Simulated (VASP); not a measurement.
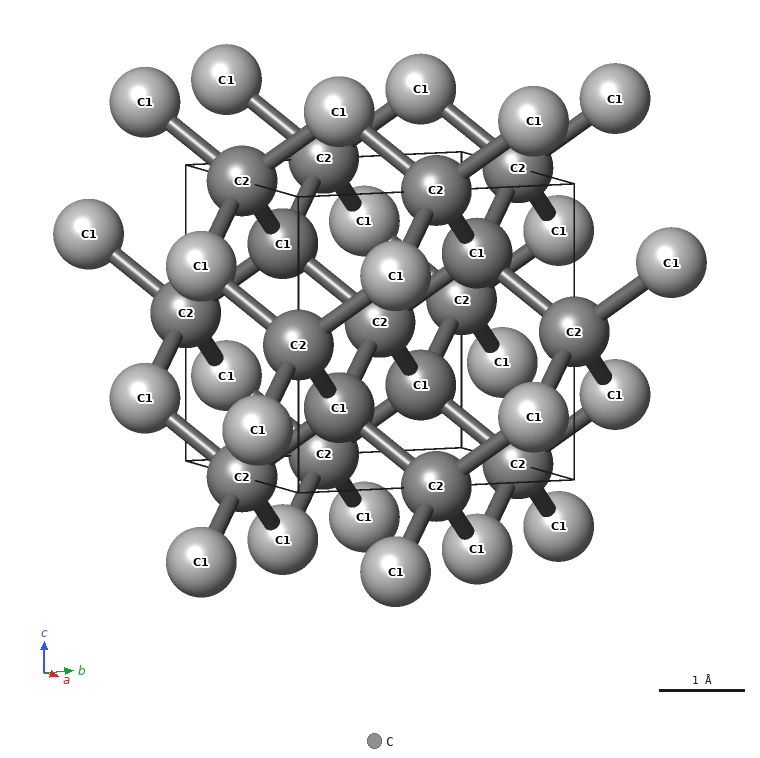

**Figure 1.** The structure as given in the input (ball-and-stick view of the cell 4 times as large as that of the calculation, set on its symmetry axes, seen slightly off an axis; neighbours outside the cell are drawn fainter; atoms are numbered from 1 in the order of the input). Near neighbours in the crystal (not all of them lie inside the picture): C has 4 C at 1.52 Å.

# Geometry relaxation of C (part 1 of 2)

- system: C (Fd-3m, 2 atoms in the cell)
- method: Kohn-Sham DFT of a periodic cell, HSE06 with TS, VASP PAW PBE potentials, recommended, release 54, no spin polarisation (VASP 6.6.1)

The structure derives from an entry of the Crystallography Open Database. Some settings of this run were made unusual or wrong on purpose. The geometry was changed: volume scaled by 0.96.

## INCAR
```
SYSTEM = C
  PREC = Low
  ENCUT = 180
  EDIFF = 1E-6
  ISMEAR = -1
  SIGMA = 0.05
  LREAL = .False.
  LASPH = .True.
  NELM = 91
  ALGO = Normal
  ISIF = 3
  LWAVE = .False.
  LCHARG = .False.
  GGA = PE
  LHFCALC = .True.
  HFSCREEN = 0.2
  PRECFOCK = Fast
  IVDW = 2
  IBRION = 2
  NSW = 30
  EDIFFG = -0.02
```

## KPOINTS
```
Automatic mesh
0
Gamma
  7 7 7
  0 0 0
```

## POSCAR
```
C
2.488
    0.000000000000      0.707101065434      0.707101065434
    0.707101065434      0.000000000000      0.707101065434
    0.707101065434      0.707101065434      0.000000000000
C
2
Direct
    0.7500000000      0.7500000000      0.7500000000
    0.5000000000      0.5000000000      0.5000000000
```

Machine: 1 thread of Intel Xeon (Sapphire Rapids), 256 GiB of memory available, shared host.

Launched with:
```bash
cat potpaw_PBE.54/C/POTCAR > POTCAR
mpirun -np 1 vasp_std > vasp.out
```

## OSZICAR
```
N       E                     dE             d eps       ncg     rms          rms(c)
DAV:   1    -0.646086771046E+02   -0.64609E+02   -0.27076E+03   368   0.399E+02
DAV:   2    -0.680747204585E+02   -0.34660E+01   -0.34660E+01   440   0.461E+01
DAV:   3    -0.680811049428E+02   -0.63845E-02   -0.63845E-02   384   0.199E+00
DAV:   4    -0.680811063537E+02   -0.14110E-05   -0.14110E-05   384   0.239E-02
DAV:   5    -0.210488966699E+02    0.47032E+02   -0.82202E-01   376   0.839E+00    0.609E+00
DAV:   6    -0.206703876619E+02    0.37851E+00   -0.14911E-01   336   0.302E+00    0.359E+00
DAV:   7    -0.205548466729E+02    0.11554E+00   -0.66440E-02   352   0.201E+00    0.209E+00
DAV:   8    -0.205215464064E+02    0.33300E-01   -0.19418E-02   336   0.111E+00    0.122E+00
DAV:   9    -0.205117301393E+02    0.98163E-02   -0.51520E-03   328   0.586E-01    0.718E-01
DAV:  10    -0.205087563060E+02    0.29738E-02   -0.13930E-03   328   0.316E-01    0.424E-01
DAV:  11    -0.205078417050E+02    0.91460E-03   -0.39729E-04   328   0.175E-01    0.251E-01
DAV:  12    -0.205075557723E+02    0.28593E-03   -0.11986E-04   344   0.100E-01    0.150E-01
DAV:  13    -0.205074690870E+02    0.86685E-04   -0.37558E-05   352   0.573E-02    0.892E-02
DAV:  14    -0.205074430718E+02    0.26015E-04   -0.12223E-05   352   0.332E-02    0.533E-02
DAV:  15    -0.205074351617E+02    0.79100E-05   -0.41677E-06   344   0.198E-02    0.320E-02
DAV:  16    -0.205074323883E+02    0.27734E-05   -0.14311E-06   184   0.118E-02    0.192E-02
DAV:  17    -0.205074317422E+02    0.64613E-06   -0.53323E-07   176   0.736E-03
   1 F= -.20925402E+02 E0= -.20925402E+02  d E =-.209254E+02
       N       E                     dE             d eps       ncg     rms          rms(c)
DAV:   1    -0.140911456154E+02    0.64163E+01   -0.94357E+01   336   0.105E+02    0.127E+01
DAV:   2    -0.139595165422E+02    0.13163E+00   -0.16580E-01   344   0.409E+00    0.859E+00
DAV:   3    -0.135911459577E+02    0.36837E+00   -0.15668E-01   344   0.372E+00    0.424E+00
DAV:   4    -0.134819664182E+02    0.10918E+00   -0.76167E-02   336   0.253E+00    0.195E+00
DAV:   5    -0.134512174457E+02    0.30749E-01   -0.22507E-02   328   0.136E+00    0.870E-01
DAV:   6    -0.134423730680E+02    0.88444E-02   -0.58692E-03   352   0.693E-01    0.383E-01
DAV:   7    -0.134397450318E+02    0.26280E-02   -0.14752E-03   344   0.346E-01    0.178E-01
DAV:   8    -0.134389361034E+02    0.80893E-03   -0.36605E-04   336   0.172E-01    0.997E-02
DAV:   9    -0.134386800358E+02    0.25607E-03   -0.91598E-05   360   0.857E-02    0.678E-02
DAV:  10    -0.134385972693E+02    0.82766E-04   -0.23070E-05   336   0.431E-02    0.495E-02
DAV:  11    -0.134385699546E+02    0.27315E-04   -0.58313E-06   352   0.217E-02    0.358E-02
DAV:  12    -0.134385606295E+02    0.93251E-05   -0.14796E-06   256   0.110E-02    0.250E-02
DAV:  13    -0.134385579542E+02    0.26754E-05   -0.40406E-07   184   0.592E-03    0.172E-02
DAV:  14    -0.134385573125E+02    0.64167E-06   -0.11187E-07   176   0.322E-03
   2 F= -.14292899E+02 E0= -.14292899E+02  d E =0.663250E+01
       N       E                     dE             d eps       ncg     rms          rms(c)
DAV:   1    -0.215856331949E+02   -0.81471E+01   -0.39515E+01   344   0.573E+01    0.964E+00
DAV:   2    -0.214993301239E+02    0.86303E-01   -0.88300E-02   352   0.252E+00    0.603E+00
DAV:   3    -0.213046957501E+02    0.19463E+00   -0.84552E-02   328   0.239E+00    0.341E+00
DAV:   4    -0.212468421237E+02    0.57854E-01   -0.39102E-02   328   0.158E+00    0.190E+00
DAV:   5    -0.212298832385E+02    0.16959E-01   -0.11304E-02   336   0.846E-01    0.105E+00
DAV:   6    -0.212246898086E+02    0.51934E-02   -0.29397E-03   336   0.430E-01    0.589E-01
DAV:   7    -0.212230403170E+02    0.16495E-02   -0.74756E-04   336   0.217E-01    0.331E-01
DAV:   8    -0.212224981321E+02    0.54218E-03   -0.19088E-04   336   0.110E-01    0.188E-01
DAV:   9    -0.212223145671E+02    0.18357E-03   -0.48988E-05   336   0.557E-02    0.107E-01
DAV:  10    -0.212222507613E+02    0.63806E-04   -0.12826E-05   336   0.286E-02    0.612E-02
DAV:  11    -0.212222280235E+02    0.22738E-04   -0.33970E-06   336   0.148E-02    0.351E-02
DAV:  12    -0.212222199689E+02    0.80546E-05   -0.91071E-07   208   0.777E-03    0.203E-02
DAV:  13    -0.212222169498E+02    0.30191E-05   -0.26908E-07   160   0.447E-03    0.117E-02
DAV:  14    -0.212222157368E+02    0.12130E-05   -0.74579E-08   160   0.243E-03    0.670E-03
DAV:  15    -0.212222151385E+02    0.59828E-06   -0.20169E-08   160   0.127E-03
   3 F= -.21719588E+02 E0= -.21719588E+02  d E =-.794186E+00
       N       E                     dE             d eps       ncg     rms          rms(c)
DAV:   1    -0.212396818151E+02   -0.17466E-01   -0.10880E-01   320   0.298E+00    0.323E-01
DAV:   2    -0.212396042767E+02    0.77538E-04   -0.24763E-04   328   0.126E-01    0.214E-01
DAV:   3    -0.212391457170E+02    0.45856E-03   -0.20426E-04   336   0.119E-01    0.116E-01
DAV:   4    -0.212390092111E+02    0.13651E-03   -0.98343E-05   320   0.803E-02    0.609E-02
DAV:   5    -0.212389701261E+02    0.39085E-04   -0.29462E-05   344   0.436E-02    0.316E-02
DAV:   6    -0.212389585956E+02    0.11531E-04   -0.78438E-06   320   0.224E-02    0.165E-02
DAV:   7    -0.212389553918E+02    0.32038E-05   -0.20220E-06   296   0.114E-02    0.866E-03
DAV:   8    -0.212389542163E+02    0.11755E-05   -0.52864E-07   176   0.597E-03    0.462E-03
DAV:   9    -0.212389537962E+02    0.42007E-06   -0.14233E-07   160   0.321E-03
   4 F= -.21750709E+02 E0= -.21750709E+02  d E =-.825307E+00
       N       E                     dE             d eps       ncg     rms          rms(c)
DAV:   1    -0.212353791057E+02    0.35751E-02   -0.27680E-02   320   0.152E+00    0.171E-01
DAV:   2    -0.212353530394E+02    0.26066E-04   -0.62554E-05   328   0.641E-02    0.113E-01
DAV:   3    -0.212352332575E+02    0.11978E-03   -0.51825E-05   336   0.601E-02    0.614E-02
DAV:   4    -0.212351970988E+02    0.36159E-04   -0.24917E-05   320   0.405E-02    0.322E-02
DAV:   5    -0.212351861732E+02    0.10926E-04   -0.74438E-06   344   0.220E-02    0.168E-02
DAV:   6    -0.212351832997E+02    0.28735E-05   -0.19771E-06   272   0.113E-02    0.880E-03
DAV:   7    -0.212351823253E+02    0.97436E-06   -0.52065E-07   168   0.595E-03
   5 F= -.21754390E+02 E0= -.21754390E+02  d E =-.828988E+00
```

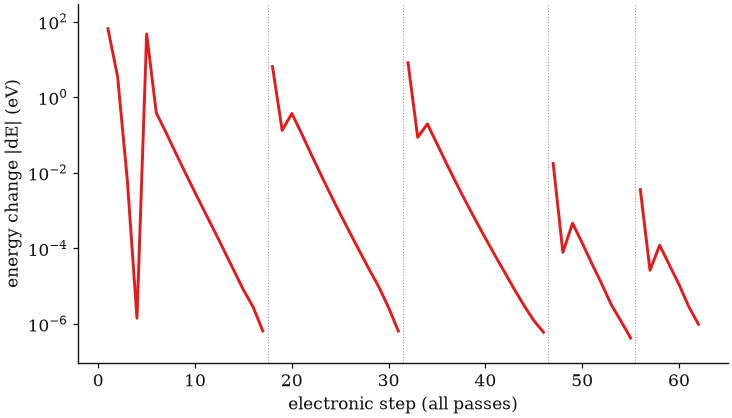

**Figure 2.** Convergence of the self-consistent field: energy change |dE| against the electronic step. Each stretch between dotted lines is the SCF of one geometry step of a relaxation. The 5 ionic steps take 7 to 17 electronic steps each. The density is held fixed in the first few steps, and dE rises again when its update begins.

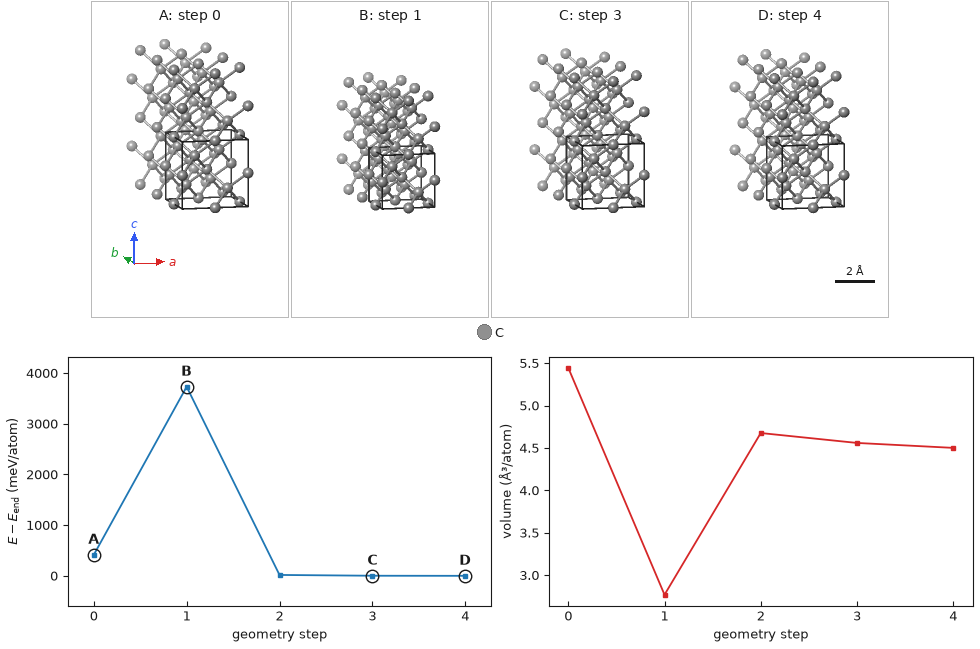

**Figure 3.** Frames of the relaxation (ball-and-stick view of the cell 4 times as large as that of the calculation, set on its symmetry axes, repeated 1 × 3 × 2, seen slightly off an axis) above the curves, on which the letters mark them (steps are counted from 0).

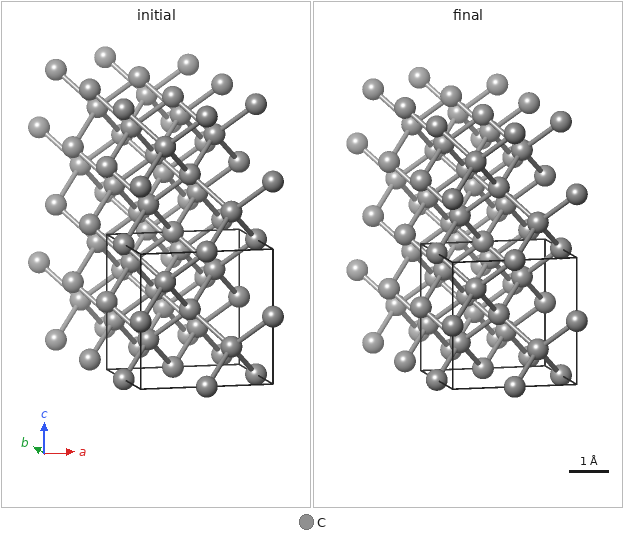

**Figure 4.** Before (left) and after (right) the relaxation, at one scale (ball-and-stick view of the cell 4 times as large as that of the calculation, set on its symmetry axes, repeated 1 × 3 × 2, seen slightly off an axis). No atom moves by more than 0.005 Å relative to the cell. The drawn cell changes as follows: a = b = c 3.519 → 3.302 Å (−6.1 %); the volume changes by −17.3 %. Distances before and after: C1–C2 1.524 → 1.430 Å. The space group stays Fd-3m (No. 227). After 4 geometry steps the energy has fallen by 414 meV per atom. All forces vanish by symmetry, so only the cell relaxes. (Atoms are counted from 1 in the order of the input.)

## Parts of OUTCAR
```
SYSTEM = C
   PREC = Low
   ENCUT = 180
   EDIFF = 1E-6
   ISMEAR = -1
   LREAL = .False.
   LASPH = .True.
   NELM = 91
   ISIF = 3
   GGA = PE
   LHFCALC = .True.
   HFSCREEN = 0.2
   PRECFOCK = Fast
   IVDW = 2
   IBRION = 2
   NSW = 30
   EDIFFG = -0.02
  IVDW =   2
  VDW_C6AU =     46.600 au
  VDW_ALPHA =   12.000 au
  VDW_R0AU =    3.590 au
  VDW_RADIUS =    50.000 A
  VDW_IDAMPF =  0
  VDW_S6 =     1.000
  VDW_SR =     0.960
  VDW_D =    20.000

 ion  position               nearest neighbor table
   1  0.750  0.750  0.750-   2 1.52   2 1.52   2 1.52   2 1.52
   2  0.500  0.500  0.500-   1 1.52   1 1.52   1 1.52   1 1.52

  LATTYP: Found a face centered cubic cell.
 ALAT       =     3.5185349016

  Lattice vectors:

 A1 = (   0.0000000000,   1.7592674508,   1.7592674508)
 A2 = (   1.7592674508,   0.0000000000,   1.7592674508)
 A3 = (   1.7592674508,   1.7592674508,   0.0000000000)

Analysis of symmetry for initial positions (statically):
=====================================================================
 Subroutine PRICEL returns:
 Original cell was already a primitive cell.

 Routine SETGRP: Setting up the symmetry group for a
 face centered cubic supercell.

 Subroutine GETGRP returns: Found 48 space group operations
 (whereof 24 operations were pure point group operations)
 out of a pool of 48 trial point group operations.

The static configuration has the point symmetry T_d .
 The point group associated with its full space group is O_h .

Analysis of symmetry for dynamics (positions and initial velocities):
=====================================================================
 Subroutine PRICEL returns:
 Original cell was already a primitive cell.

 Routine SETGRP: Setting up the symmetry group for a
 face centered cubic supercell.

 Subroutine GETGRP returns: Found 48 space group operations
 (whereof 24 operations were pure point group operations)
 out of a pool of 48 trial point group operations.

The dynamic configuration has the point symmetry T_d .
 The point group associated with its full space group is O_h .

 Subroutine INISYM returns: Found 48 space group operations
 (whereof 24 operations are pure point group operations),
 and found     1 'primitive' translations

----------------------------------------------------------------------------------------

                                     Primitive cell

  volume of cell :      10.8899

  direct lattice vectors                    reciprocal lattice vectors
     0.000000000  1.759267451  1.759267451    -0.284209203  0.284209203  0.284209203
     1.759267451  0.000000000  1.759267451     0.284209203 -0.284209203  0.284209203
     1.759267451  1.759267451  0.000000000     0.284209203  0.284209203 -0.284209203

  length of vectors
     2.487979889  2.487979889  2.487979889     0.492264780  0.492264780  0.492264780

  position of ions in fractional coordinates (direct lattice)
     0.750000000  0.750000000  0.750000000
     0.500000000  0.500000000  0.500000000

  ion indices of the primitive-cell ions
   primitive index   ion index
                 1           1
                 2           2

----------------------------------------------------------------------------------------

 KPOINTS: Automatic mesh

Automatic generation of k-mesh.
 Grid dimensions read from file:
 generate k-points for:    7    7    7

 Generating k-lattice:

  Cartesian coordinates                     Fractional coordinates (reciprocal lattice)
    -0.040601315  0.040601315  0.040601315     0.142857143  0.000000000  0.000000000
     0.040601315 -0.040601315  0.040601315     0.000000000  0.142857143  0.000000000
     0.040601315  0.040601315 -0.040601315     0.000000000  0.000000000  0.142857143

  Length of vectors
     0.070323540  0.070323540  0.070323540

  Shift w.r.t. Gamma in fractional coordinates (k-lattice)
     0.000000000  0.000000000  0.000000000

 Subroutine IBZKPT returns following result:
 ===========================================

 Found     20 irreducible k-points:

 Following reciprocal coordinates:
            Coordinates               Weight
  0.000000  0.000000  0.000000      1.000000
  0.142857  0.000000  0.000000      8.000000
  0.285714  0.000000  0.000000      8.000000
  0.428571  0.000000  0.000000      8.000000
  0.142857  0.142857  0.000000      6.000000
  0.285714  0.142857  0.000000     24.000000
  0.428571  0.142857  0.000000     24.000000
 -0.428571  0.142857  0.000000     24.000000
 -0.285714  0.142857  0.000000     24.000000
 -0.142857  0.142857  0.000000     12.000000
  0.285714  0.285714  0.000000      6.000000
  0.428571  0.285714  0.000000     24.000000
 -0.428571  0.285714  0.000000     24.000000
 -0.285714  0.285714  0.000000     12.000000
  0.428571  0.428571  0.000000      6.000000
 -0.428571  0.428571  0.000000     12.000000
  0.428571  0.285714  0.142857     24.000000
 -0.428571  0.285714  0.142857     48.000000
 -0.428571  0.428571  0.142857     24.000000
 -0.285714  0.428571  0.142857     24.000000
```
